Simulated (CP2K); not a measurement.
# A series of single points on Ti

System: Ti (Im-3m, 1 atom in the cell).
Method: Kohn-Sham DFT of a periodic cell, PBE, GTH-PBE with UZH-TZVP basis, no spin polarisation (CP2K 2026.2).

The 6 runs differ only in the geometry, by an even scaling of the cell at fixed fractional positions. The structure derives from an entry of the Crystallography Open Database.

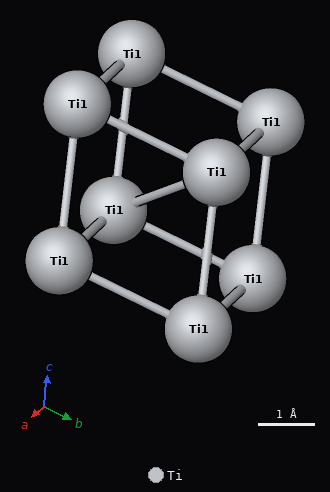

Figure 1. The structure of run 4 (ball-and-stick view of the cell of the calculation, seen slightly off an axis; atoms are numbered from 1 in the order of the input).

### Input of run 4
```
&GLOBAL
  PROJECT ti_eos
  RUN_TYPE ENERGY_FORCE
  PRINT_LEVEL LOW
&END GLOBAL
&FORCE_EVAL
  METHOD QS
  STRESS_TENSOR ANALYTICAL
  &DFT
    BASIS_SET_FILE_NAME BASIS_MOLOPT_UZH
    POTENTIAL_FILE_NAME POTENTIAL_UZH
    WFN_RESTART_FILE_NAME previous-RESTART.kp
    &MGRID
      CUTOFF 450
      REL_CUTOFF 60
      NGRIDS 4
    &END MGRID
    &QS
      METHOD GPW
      EPS_DEFAULT 1.0E-10
    &END QS
    &KPOINTS
      SCHEME MONKHORST-PACK 11 11 11
      GAMMA_CENTERED T
      SYMMETRY T
      SYMMETRY_BACKEND SPGLIB
    &END KPOINTS
    &SCF
      SCF_GUESS RESTART
      EPS_SCF 1.0E-6
      MAX_SCF 100
      ADDED_MOS 11
      CHOLESKY OFF
      EPS_EIGVAL 1.0E-7
      &DIAGONALIZATION ON
        ALGORITHM STANDARD
      &END DIAGONALIZATION
      &MIXING ON
        METHOD BROYDEN_MIXING
        ALPHA 0.4
        BETA 1.5
        NBUFFER 8
      &END MIXING
      &SMEAR ON
        METHOD FERMI_DIRAC
        ELECTRONIC_TEMPERATURE 580.23
      &END SMEAR
    &END SCF
    &XC
      &XC_FUNCTIONAL PBE
      &END XC_FUNCTIONAL
    &END XC
    &PRINT
      &KPOINTS ON
      &END KPOINTS
      &MULLIKEN ON
      &END MULLIKEN
      &MO ON
        ENERGIES T
        OCCUPATION_NUMBERS T
        &EACH
          QS_SCF 0
        &END EACH
        ADD_LAST NUMERIC
      &END MO
    &END PRINT
  &END DFT
  &SUBSYS
    &CELL
      A 2.8611190720 0.0000000000 0.0000000000
      B -0.9537063573 2.6974889301 0.0000000000
      C -0.9537063573 -1.3487444650 2.3360939399
      PERIODIC XYZ
    &END CELL
    &COORD
      Ti  0.0000000000 0.0000000000 0.0000000000
    &END COORD
    &KIND Ti
      BASIS_SET TZVP-MOLOPT-PBE-GTH-q12
      POTENTIAL GTH-PBE-q12
    &END KIND
    &PRINT
      &ATOMIC_COORDINATES ON
      &END ATOMIC_COORDINATES
      &CELL ON
      &END CELL
      &SYMMETRY ON
      &END SYMMETRY
    &END PRINT
  &END SUBSYS
  &PRINT
    &FORCES ON
    &END FORCES
    &STRESS_TENSOR ON
    &END STRESS_TENSOR
  &END PRINT
&END FORCE_EVAL
```

Command:
```bash
OMP_NUM_THREADS=1 cp2k.psmp -i ti_eos.inp -o ti_eos.out
```

Run 2 differs from it as follows:
```diff
-      A 2.8611190720 0.0000000000 0.0000000000
-      B -0.9537063573 2.6974889301 0.0000000000
-      C -0.9537063573 -1.3487444650 2.3360939399
+      A 2.8038812693 0.0000000000 0.0000000000
+      B -0.9346270897 2.6435246122 0.0000000000
+      C -0.9346270897 -1.3217623061 2.2893594697
```

### Results, with one run withheld

```tsv
run	volume per atom (Å³)	free energy per atom, from the lowest run given (meV)	pressure (GPa)
1	16.616	8.26	4.20
2	16.969	?	?
3	17.323	0.00	−0.45
4	18.030	10.81	−4.32
5	18.383	22.23	−6.01
6	18.737	37.21	−7.54
```

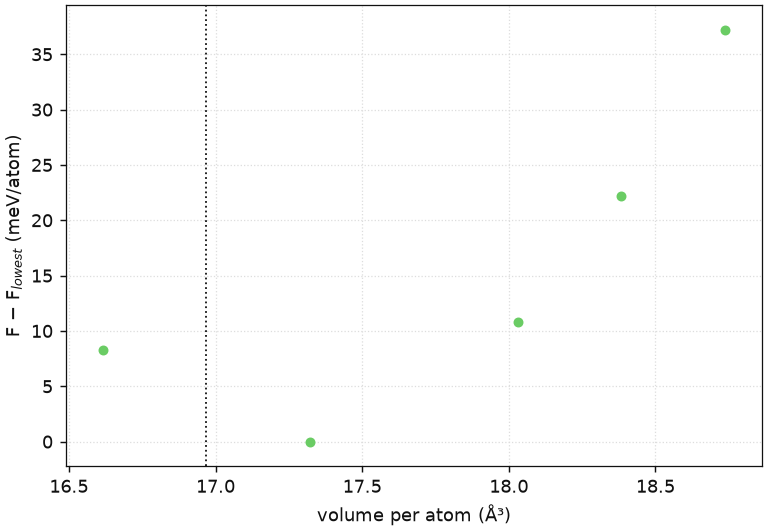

Figure 2. Free energy per atom of the runs given; the dotted line marks run 2.

Fit the runs given and predict run 2.

A cubic polynomial in V^(−2/3) (the Birch–Murnaghan form), fitted to the 5 runs given, misses them by under 0.01 meV per atom. With x = V^(−2/3) − 0.14674 Å⁻², it reads F = 5.2334 − 3515.5 x + 5.8023e+05 x² − 1.3755e+05 x³ (meV per atom). At run 2 it gives 1.51 meV per atom, and the run itself gives 1.74. The slope of the fit gives a pressure −dF/dV of 1.83 GPa there, and the run prints 1.75 GPa. The two needn't agree exactly: the fit is approximate, and the printed stress carries an error of its own. The fit has its minimum at 17.252 Å³ per atom, where V d²F/dV² gives 107 GPa: the bulk modulus at this level, since symmetry fixes the shape and the positions.

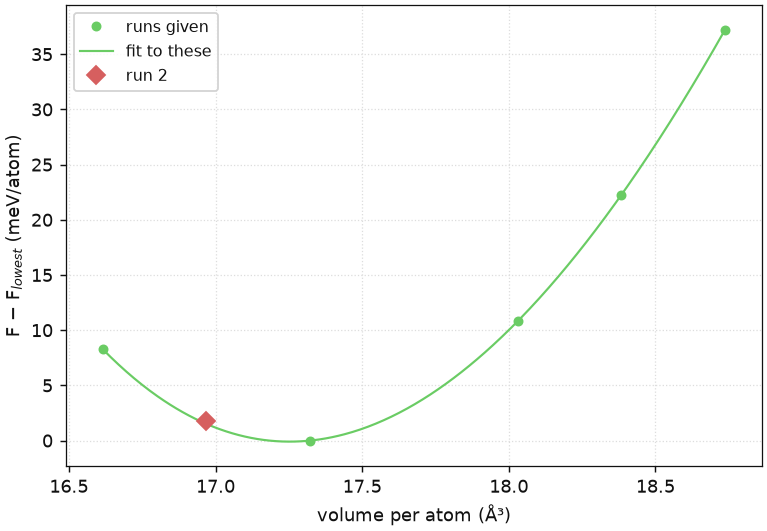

Figure 3. The fit and the withheld run.

### Some lines of the output (run 2)
```
[...]
 CELL| Volume [angstrom^3]:                                            16.969028
 CELL_REF| Volume [angstrom^3]:                                        16.969028
                        Smear method:                                FERMI_DIRAC
  Step     Update method      Time    Convergence         Total energy    Change
  Fermi energy:                                                 0.40270003394528
  Total energy:                                               -58.06227997951221
  Total energy (extrapolated to T->0):                        -58.06190973013052
 MO| E(Fermi):            0.402700 a.u.         10.958025 eV
 MO| Band gap:            0.178061 a.u.          4.845280 eV
 MO| Band gap:            0.216556 a.u.          5.892788 eV
```

Timing: 6 timed runs behind this (PBE single point) needed 55 to 70 s of wall time each (median 64 s), on one thread of Intel Xeon Platinum 8488C (Sapphire Rapids). The hosts were shared, so the times are rough.
